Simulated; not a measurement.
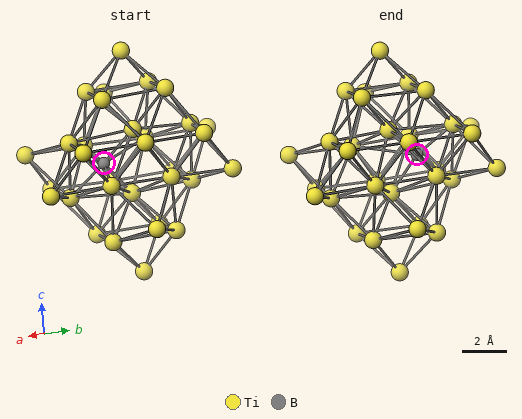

The two relaxed end points of a path for a defect cell of composition Ti18B (19 atoms in the cell). A ball-and-stick model of the atoms within 4.9 Å of the middle of the path, seen from a free direction. The moving atom is ringed, with any periodic copies. Bonds to atoms that aren't drawn are left out.

All numbers below come from DFT PBEsol, scalar-relativistic, plane waves, PAW.

Input file:
```yaml
crystal:
  lattice:
    - [4.3506528002, -2.5118505654, -4.5909904469]
    - [-4.3506528002, -2.5118505654, -4.5909904469]
    - [0.0, 5.0237011307, -4.5909904469]
  atoms:
    - { symbol: Ti, position: [0.1490577845, 0.4673598524, 0.1379182574] }
    - { symbol: Ti, position: [0.7972212312, 0.4839829944, 0.4831643135] }
    - { symbol: Ti, position: [0.5014750998, 0.1318549821, 0.1313542578] }
    - { symbol: Ti, position: [0.472396501, 0.4758285728, 0.8037740647] }
    - { symbol: Ti, position: [0.1484206745, 0.1378320803, 0.468010178] }
    - { symbol: Ti, position: [0.7979338828, 0.7760772832, 0.1404256204] }
    - { symbol: Ti, position: [0.7957785168, 0.1414123425, 0.7745217069] }
    - { symbol: Ti, position: [0.4719671161, 0.8050235101, 0.4746153687] }
    - { symbol: Ti, position: [0.1344618327, 0.806087601, 0.806526187] }
    - { symbol: Ti, position: [0.2117396006, 0.1935492426, 0.8654123197] }
    - { symbol: Ti, position: [0.860699602, 0.2231545473, 0.2241630979] }
    - { symbol: Ti, position: [0.5387924878, 0.855747197, 0.8561909935] }
    - { symbol: Ti, position: [0.5204889838, 0.203185451, 0.5230180408] }
    - { symbol: Ti, position: [0.209528992, 0.8663914646, 0.1925444653] }
    - { symbol: Ti, position: [0.8686209998, 0.5150040338, 0.8645028313] }
    - { symbol: Ti, position: [0.8681543718, 0.8636586257, 0.5172049451] }
    - { symbol: Ti, position: [0.5211123784, 0.5243517421, 0.202231874] }
    - { symbol: Ti, position: [0.1942701657, 0.5307188959, 0.529964873] }
    - { symbol: B, position: [-0.0294568501, 0.0175402725, 0.0138526898] }
basis:
  ecutwfc: 420
  xc_grid: 2
kpoints:
  mp_grid: { grid: [4, 4, 4], shift: [0.5, 0.5, 0.5] }
hamiltonian:
  xc: pbesol
scf:
  occupations: { method: gaussian, width: 0.1 }
output:
  forces: true
neb:
  images: 5
  f_tol: 0.05
  max_iterations: 70
  order_check: false
  final_atoms:
    - { symbol: Ti, position: [0.1346768446, 0.4817540079, 0.1378320803] }
    - { symbol: Ti, position: [0.8045849241, 0.4823911179, 0.4673598524] }
    - { symbol: Ti, position: [0.4411883735, 0.1291118502, 0.1414123425] }
    - { symbol: Ti, position: [0.4731928537, 0.467795166, 0.806087601] }
    - { symbol: Ti, position: [0.1498309802, 0.1305545645, 0.4839829944] }
    - { symbol: Ti, position: [0.7980209244, 0.8348084331, 0.1318549821] }
    - { symbol: Ti, position: [0.8070922871, 0.1312672161, 0.7760772832] }
    - { symbol: Ti, position: [0.4704407314, 0.8057298343, 0.4758285728] }
    - { symbol: Ti, position: [0.1412820353, 0.8053004494, 0.8050235101] }
    - { symbol: Ti, position: [0.1838716118, 0.2014877051, 0.8636586257] }
    - { symbol: Ti, position: [0.8908297646, 0.1940329353, 0.2231545473] }
    - { symbol: Ti, position: [0.5228576602, 0.8721258211, 0.855747197] }
    - { symbol: Ti, position: [0.5311694979, 0.2019543332, 0.5150040338] }
    - { symbol: Ti, position: [0.1896847075, 0.8538223171, 0.203185451] }
    - { symbol: Ti, position: [0.859211132, 0.5428623253, 0.8663914646] }
    - { symbol: Ti, position: [0.8688985406, 0.8544457117, 0.5243517421] }
    - { symbol: Ti, position: [0.5320789864, 0.5450729339, 0.1935492426] }
    - { symbol: Ti, position: [0.1966315396, 0.527603499, 0.5307188959] }
    - { symbol: B, position: [-0.3194806435, 0.3038764833, 0.0175402725] }
```

Command:
```bash
dft run input.yaml --threads 4 --pin off --max-ram 8192MiB --backend cpu --events-out ev --progress --plain --runs-dir out
```

Question: Predict the minimum-energy path and its barrier.

Answer: The barrier is about 1.16 eV in both directions, with image 3 at the top; the ends have the same energy. The B atom travels furthest, 2.51 Å from end to end, along [−1 1 0], on a path that bends up to 0.12 Å away from the straight line. At the highest image its nearest neighbour (Ti) is 2.06 Å away, against 2.13 Å at the start, and the surrounding atoms stand up to 0.44 Å off the mean of their end positions. The band converged in 7 iterations. The largest component of the band force went from 9.4 to 0.039 eV/Å. The climbing image converged on the top of the path. Its curvatures weren't checked.

Energies of the converged images:

```tsv
image	path (Å)	E (eV)
0	0.00	0.000
1	0.59	0.155
2	1.17	0.817
3	1.76	1.160
4	2.36	0.806
5	2.97	0.131
6	3.57	0.000
```

The geometry at the top of the path:

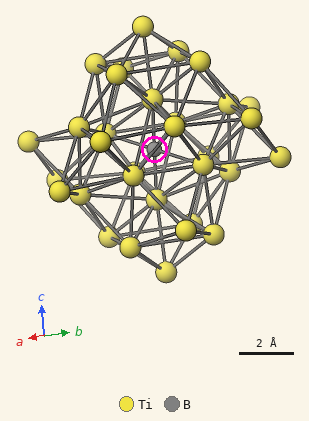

Limits of the set-up: the periodic images lie only 6.8 Å apart, so the values are limited by the cell's size.

The run took 19 min on 4 threads of Intel(R) Xeon(R) Platinum 8488C (Sapphire Rapids) (shared host), peak memory 4.4 GiB.
